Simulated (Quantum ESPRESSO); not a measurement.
**Run report: HfB, geometry relaxation (part 2 of 2)**

HfB (P1, 2 atoms in the cell); Kohn-Sham DFT of a periodic cell, RPBE with D2, JTH 2.0 LDA, no spin polarisation (Quantum ESPRESSO 7.5); cutoff 489.81 eV, 8×8×8 k-mesh, Gaussian smearing of 0.1 eV. The structure derives from an entry of the Crystallography Open Database.

Geometry of the input (Å; fractional positions):
```
0.0000  2.3100  2.3100
2.3100  0.0000  2.3100
2.3100  2.3100  0.0000
Hf 0.4930  0.4416  0.5768
B  0.0070  0.0584  0.9232
```

Output, continued
```
     energy             old  =    -708.5919375714 Ry
     energy             new  =    -708.6111982110 Ry

     CASE: energy            _new < energy            _old

     new trust radius        =       0.0228583876 bohr
     new conv_thr            =            7.1E-11 Ry

ATOMIC_POSITIONS (bohr)
Hf               4.3695644151        4.3661995600        4.3639028692
B                4.3609702807        4.3643351358        0.0013644787

     NEW-OLD atomic charge density approx. for the potential

     Check: negative core charge=   -0.000003

     Self-consistent Calculation

     iteration #  1     ecut=    36.00 Ry     beta= 0.50
     ParO style diagonalization
     ethr =  1.00E-06,  avg # of iterations =  8.9

     total energy              =    -708.61150042 Ry
     estimated scf accuracy    <       0.00014509 Ry

     iteration #  2     ecut=    36.00 Ry     beta= 0.50
     RMM-DIIS diagonalization
     ethr =  9.67E-07,  avg # of iterations =  2.5

     total energy              =    -708.61147642 Ry
     estimated scf accuracy    <       0.00005036 Ry

     iteration #  3     ecut=    36.00 Ry     beta= 0.50
     RMM-DIIS diagonalization
     ethr =  3.36E-07,  avg # of iterations =  2.8

     total energy              =    -708.61148467 Ry
     estimated scf accuracy    <       0.00000148 Ry

     iteration #  4     ecut=    36.00 Ry     beta= 0.50
     RMM-DIIS diagonalization
     ethr =  9.85E-09,  avg # of iterations =  3.4

     total energy              =    -708.61148584 Ry
     estimated scf accuracy    <       0.00000022 Ry

     iteration #  5     ecut=    36.00 Ry     beta= 0.50
     RMM-DIIS diagonalization
     ethr =  1.45E-09,  avg # of iterations =  3.2

     total energy              =    -708.61148592 Ry
     estimated scf accuracy    <       0.00000006 Ry

     iteration #  6     ecut=    36.00 Ry     beta= 0.50
     ParO style diagonalization
     ethr =  3.86E-10,  avg # of iterations =  8.3

     total energy              =    -708.61148594 Ry
     estimated scf accuracy    <          2.4E-09 Ry

     iteration #  7     ecut=    36.00 Ry     beta= 0.50
     RMM-DIIS diagonalization
     ethr =  1.61E-11,  avg # of iterations =  2.8

     total energy              =    -708.61148594 Ry
     estimated scf accuracy    <          3.9E-10 Ry

     iteration #  8     ecut=    36.00 Ry     beta= 0.50
     RMM-DIIS diagonalization
     ethr =  2.59E-12,  avg # of iterations =  2.9

     End of self-consistent calculation

     Number of k-points >= 100: set verbosity='high' to print the bands.

     the Fermi energy is    15.4673 ev

!    total energy              =    -708.61148594 Ry
     total all-electron energy =      -708.611486 Ry
     estimated scf accuracy    <          1.4E-11 Ry
     smearing contrib. (-TS)   =      -0.00053093 Ry
     internal energy E=F+TS    =    -708.61095501 Ry

     The total energy is F=E-TS. E is the sum of the following terms:
     one-electron contribution =      -7.82927078 Ry
     hartree contribution      =      11.57119418 Ry
     xc contribution           =     -29.23644436 Ry
     ewald contribution        =     -89.33519213 Ry
     Dispersion Correction     =      -0.15648345 Ry
     one-center paw contrib.   =    -593.62475847 Ry

     convergence has been achieved in   8 iterations

     Forces acting on atoms (cartesian axes, Ry/au):

     atom    1 type  1   force =    -0.00185671   -0.00040231    0.00058905
     atom    2 type  2   force =     0.00185671    0.00040231   -0.00058905

     Total force =     0.002813     Total SCF correction =     0.000003
     Energy error            =      2.9E-04 Ry
     Gradient error          =      1.9E-03 Ry/Bohr

     number of scf cycles    =   4
     number of bfgs steps    =   3

     energy             old  =    -708.6111982110 Ry
     energy             new  =    -708.6114859404 Ry

     CASE: energy            _new < energy            _old

     new trust radius        =       0.0034308126 bohr
     new conv_thr            =            1.9E-11 Ry

ATOMIC_POSITIONS (bohr)
Hf               4.3670453453        4.3646479630        4.3656399097
B                4.3634893505        4.3658867328       -0.0003725618

     NEW-OLD atomic charge density approx. for the potential

     Check: negative core charge=   -0.000003

     Self-consistent Calculation

     iteration #  1     ecut=    36.00 Ry     beta= 0.50
     ParO style diagonalization
     ethr =  1.00E-06,  avg # of iterations =  5.5

     Threshold (ethr) on eigenvalues was too large:
     Diagonalizing with lowered threshold

     ParO style diagonalization
     ethr =  2.16E-08,  avg # of iterations =  3.1

     total energy              =    -708.61149384 Ry
     estimated scf accuracy    <       0.00000329 Ry

     iteration #  2     ecut=    36.00 Ry     beta= 0.50
     RMM-DIIS diagonalization
     ethr =  2.19E-08,  avg # of iterations =  2.5

     total energy              =    -708.61149329 Ry
     estimated scf accuracy    <       0.00000114 Ry

     iteration #  3     ecut=    36.00 Ry     beta= 0.50
     RMM-DIIS diagonalization
     ethr =  7.63E-09,  avg # of iterations =  2.8

     total energy              =    -708.61149348 Ry
     estimated scf accuracy    <       0.00000003 Ry

     iteration #  4     ecut=    36.00 Ry     beta= 0.50
     RMM-DIIS diagonalization
     ethr =  2.18E-10,  avg # of iterations =  3.4

     total energy              =    -708.61149350 Ry
     estimated scf accuracy    <          4.8E-09 Ry

     iteration #  5     ecut=    36.00 Ry     beta= 0.50
     RMM-DIIS diagonalization
     ethr =  3.18E-11,  avg # of iterations =  3.2

     total energy              =    -708.61149351 Ry
     estimated scf accuracy    <          1.1E-09 Ry

     iteration #  6     ecut=    36.00 Ry     beta= 0.50
     ParO style diagonalization
     ethr =  7.32E-12,  avg # of iterations =  8.4

     total energy              =    -708.61149351 Ry
     estimated scf accuracy    <          4.5E-11 Ry

     iteration #  7     ecut=    36.00 Ry     beta= 0.50
     RMM-DIIS diagonalization
     ethr =  2.99E-13,  avg # of iterations =  2.8

     End of self-consistent calculation

     Number of k-points >= 100: set verbosity='high' to print the bands.

     the Fermi energy is    15.4674 ev

!    total energy              =    -708.61149351 Ry
     total all-electron energy =      -708.611494 Ry
     estimated scf accuracy    <          4.4E-12 Ry
     smearing contrib. (-TS)   =      -0.00053103 Ry
     internal energy E=F+TS    =    -708.61096248 Ry

     The total energy is F=E-TS. E is the sum of the following terms:
     one-electron contribution =      -7.82917417 Ry
     hartree contribution      =      11.57114664 Ry
     xc contribution           =     -29.23643807 Ry
     ewald contribution        =     -89.33525562 Ry
     Dispersion Correction     =      -0.15648325 Ry
     one-center paw contrib.   =    -593.62475801 Ry

     convergence has been achieved in   7 iterations

     Forces acting on atoms (cartesian axes, Ry/au):

     atom    1 type  1   force =    -0.00076754    0.00026784   -0.00016127
     atom    2 type  2   force =     0.00076754   -0.00026784    0.00016127

     Total force =     0.001172     Total SCF correction =     0.000001
     Energy error            =      7.6E-06 Ry
     Gradient error          =      7.7E-04 Ry/Bohr

     number of scf cycles    =   5
     number of bfgs steps    =   4

     energy             old  =    -708.6114859404 Ry
     energy             new  =    -708.6114935067 Ry

     CASE: energy            _new < energy            _old

     new trust radius        =       0.0012483537 bohr
     new conv_thr            =            4.0E-12 Ry

ATOMIC_POSITIONS (bohr)
Hf               4.3658068921        4.3648046625        4.3656317975
B                4.3647278037        4.3657300333       -0.0003644496

     NEW-OLD atomic charge density approx. for the potential

     Check: negative core charge=   -0.000003

     Self-consistent Calculation

     iteration #  1     ecut=    36.00 Ry     beta= 0.50
     ParO style diagonalization
     ethr =  1.00E-06,  avg # of iterations =  4.3

     Threshold (ethr) on eigenvalues was too large:
     Diagonalizing with lowered threshold

     ParO style diagonalization
     ethr =  2.88E-09,  avg # of iterations =  5.0

     total energy              =    -708.61149487 Ry
     estimated scf accuracy    <       0.00000044 Ry

     iteration #  2     ecut=    36.00 Ry     beta= 0.50
     RMM-DIIS diagonalization
     ethr =  2.91E-09,  avg # of iterations =  2.5

     total energy              =    -708.61149479 Ry
     estimated scf accuracy    <       0.00000015 Ry

     iteration #  3     ecut=    36.00 Ry     beta= 0.50
     RMM-DIIS diagonalization
     ethr =  1.01E-09,  avg # of iterations =  2.8

     total energy              =    -708.61149482 Ry
     estimated scf accuracy    <          4.3E-09 Ry

     iteration #  4     ecut=    36.00 Ry     beta= 0.50
     RMM-DIIS diagonalization
     ethr =  2.87E-11,  avg # of iterations =  3.4

     total energy              =    -708.61149482 Ry
     estimated scf accuracy    <          5.6E-10 Ry

     iteration #  5     ecut=    36.00 Ry     beta= 0.50
     RMM-DIIS diagonalization
     ethr =  3.72E-12,  avg # of iterations =  3.3

     total energy              =    -708.61149482 Ry
     estimated scf accuracy    <          1.0E-10 Ry

     iteration #  6     ecut=    36.00 Ry     beta= 0.50
     ParO style diagonalization
     ethr =  6.82E-13,  avg # of iterations =  8.5

     total energy              =    -708.61149482 Ry
     estimated scf accuracy    <          2.4E-11 Ry

     iteration #  7     ecut=    36.00 Ry     beta= 0.50
     RMM-DIIS diagonalization
     ethr =  1.59E-13,  avg # of iterations =  2.7
```

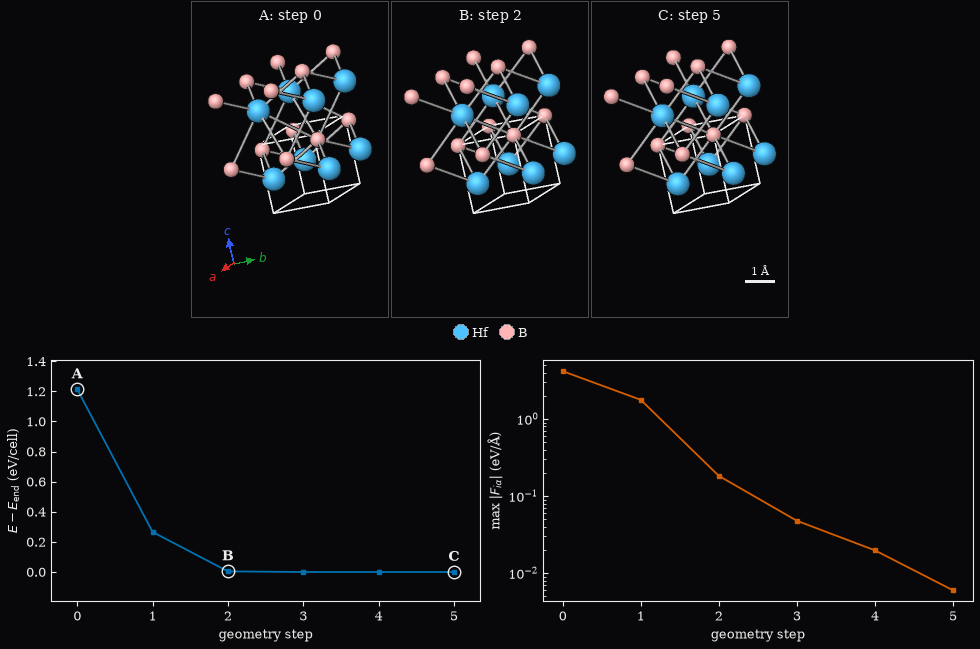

Fig. 1: Frames of the relaxation (ball-and-stick view of the cell of the calculation, repeated 2 × 2 × 2, seen slightly off an axis) above the curves, on which the letters mark them (steps are counted from 0).

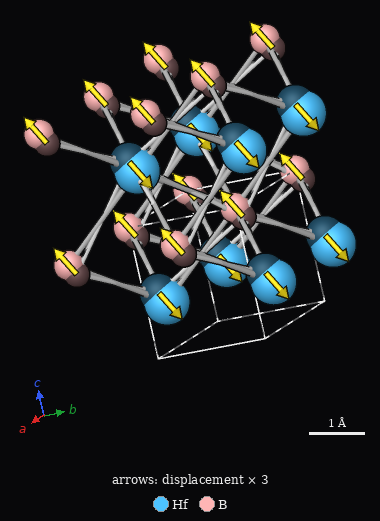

Fig. 2: Start (faint) and end (solid) with the displacements as yellow arrows, magnified 3 times (ball-and-stick view of the cell of the calculation, repeated 2 × 2 × 2, seen slightly off an axis). The largest moves, 0.23 Å, are those of Hf1 and B2. By element the largest moves are Hf 0.23 Å, B 0.23 Å. The lattice vectors keep their values. Among the contacts that change: Hf1–B2 2.651 → 2.310 Å. Among the angles that change: Hf1–B2–Hf1 158.3° → 180.0°, B2–Hf1–B2 158.3° → 180.0°, B2–Hf1–B2 107.6° → 90.0°. The space group (tolerance 0.01 Å) goes from P1 (No. 1) to Fm-3m (No. 225). After 5 geometry steps the energy has fallen by 1.213 eV per cell of the calculation. Largest force component: 4.2 eV/Å at the start, 0.006 eV/Å at the end. (Atoms are counted from 1 in the order of the input.)

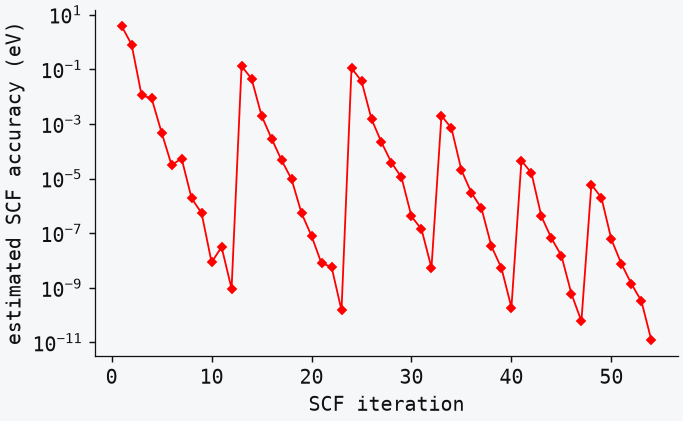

Fig. 3: Convergence of the self-consistent field: estimated SCF accuracy against the iteration. The field takes 54 iterations in all.

```
     End of self-consistent calculation

     Number of k-points >= 100: set verbosity='high' to print the bands.

     the Fermi energy is    15.4674 ev

!    total energy              =    -708.61149482 Ry
     total all-electron energy =      -708.611495 Ry
     estimated scf accuracy    <          9.0E-13 Ry
     smearing contrib. (-TS)   =      -0.00053104 Ry
     internal energy E=F+TS    =    -708.61096378 Ry

     The total energy is F=E-TS. E is the sum of the following terms:
     one-electron contribution =      -7.82915725 Ry
     hartree contribution      =      11.57113822 Ry
     xc contribution           =     -29.23643693 Ry
     ewald contribution        =     -89.33526666 Ry
     Dispersion Correction     =      -0.15648321 Ry
     one-center paw contrib.   =    -593.62475795 Ry

     convergence has been achieved in   7 iterations

     Forces acting on atoms (cartesian axes, Ry/au):

     atom    1 type  1   force =    -0.00023276    0.00019986   -0.00015743
     atom    2 type  2   force =     0.00023276   -0.00019986    0.00015743

     Total force =     0.000488     Total SCF correction =     0.000001
     Energy error            =      1.3E-06 Ry
     Gradient error          =      2.3E-04 Ry/Bohr

     bfgs converged in   6 scf cycles and   5 bfgs steps
     (criteria: energy <  1.0E-05 Ry, force <  4.0E-04 Ry/Bohr)

     End of BFGS Geometry Optimization

     Final energy             =    -708.6114948221 Ry

     File ./tmp/pwscf.bfgs deleted, as requested
Begin final coordinates

ATOMIC_POSITIONS (bohr)
Hf               4.3658068921        4.3648046625        4.3656317975
B                4.3647278037        4.3657300333       -0.0003644496
End final coordinates

=------------------------------------------------------------------------------=
   JOB DONE.
=------------------------------------------------------------------------------=
```

Trajectory as extended XYZ (Å, eV, eV/Å), 6 frames, from step=0 to step=5
```
2
Lattice="0.0000 2.3100 2.3100 2.3100 0.0000 2.3100 2.3100 2.3100 0.0000" Properties=species:S:1:pos:R:3:forces:R:3 step=0 energy=-9639.93735
Hf    2.3525    2.4713    2.1590   -0.6801  -4.1771   3.7274
B     2.2675    2.1487    0.1510    0.6801   4.1771  -3.7274
2
Lattice="0.0000 2.3100 2.3100 2.3100 0.0000 2.3100 2.3100 2.3100 0.0000" Properties=species:S:1:pos:R:3:forces:R:3 step=1 energy=-9640.88445
Hf    2.3386    2.3854    2.2358   -0.5795  -1.7718   1.7371
B     2.2814    2.2346    0.0742    0.5795   1.7718  -1.7371
2
Lattice="0.0000 2.3100 2.3100 2.3100 0.0000 2.3100 2.3100 2.3100 0.0000" Properties=species:S:1:pos:R:3:forces:R:3 step=2 energy=-9641.14651
Hf    2.3168    2.3184    2.3013   -0.1428  -0.1772   0.1828
B     2.3032    2.3016    0.0087    0.1428   0.1772  -0.1828
2
Lattice="0.0000 2.3100 2.3100 2.3100 0.0000 2.3100 2.3100 2.3100 0.0000" Properties=species:S:1:pos:R:3:forces:R:3 step=3 energy=-9641.15042
Hf    2.3123    2.3105    2.3093   -0.0477  -0.0103   0.0151
B     2.3077    2.3095    0.0007    0.0477   0.0103  -0.0151
2
Lattice="0.0000 2.3100 2.3100 2.3100 0.0000 2.3100 2.3100 2.3100 0.0000" Properties=species:S:1:pos:R:3:forces:R:3 step=4 energy=-9641.15052
Hf    2.3109    2.3097    2.3102   -0.0197   0.0069  -0.0041
B     2.3091    2.3103   -0.0002    0.0197  -0.0069   0.0041
2
Lattice="0.0000 2.3100 2.3100 2.3100 0.0000 2.3100 2.3100 2.3100 0.0000" Properties=species:S:1:pos:R:3:forces:R:3 step=5 energy=-9641.15054
Hf    2.3103    2.3098    2.3102   -0.0060   0.0051  -0.0040
B     2.3097    2.3102   -0.0002    0.0060  -0.0051   0.0040
```

Key numbers

```csv
quantity,value
outcome,converged
space group (tolerance 0.01 Å),P1 (1) → Fm-3m (225)
electrons treated,15
free energy,−9641.1505 eV
Fermi energy,15.467 eV
gap on the k-point mesh,none (metallic)
final volume,24.65 Å³
largest force (length of the vector) at the end,0.009 eV/Å
final cell,"a = 3.267 Å, b = 3.267 Å, c = 3.267 Å, α = 60.00°, β = 60.00°, γ = 60.00°"
hardware,"1 thread of Intel Xeon (Sapphire Rapids), 16 GiB of memory available, shared host"
wall time,3.1 min
peak memory,0.1 GiB
```

Remarks

Settings chosen away from the usual ones: diagonalization set to rmm-paro; mixing_mode set to TF. Further notes kept with the run: potentials made for another functional; D2 scale of PBE kept for another functional. Points of doubt noted for this run: d2 scale of pbe kept for another functional; potentials made for another functional. Spin–orbit coupling is left out, which matters for Hf.
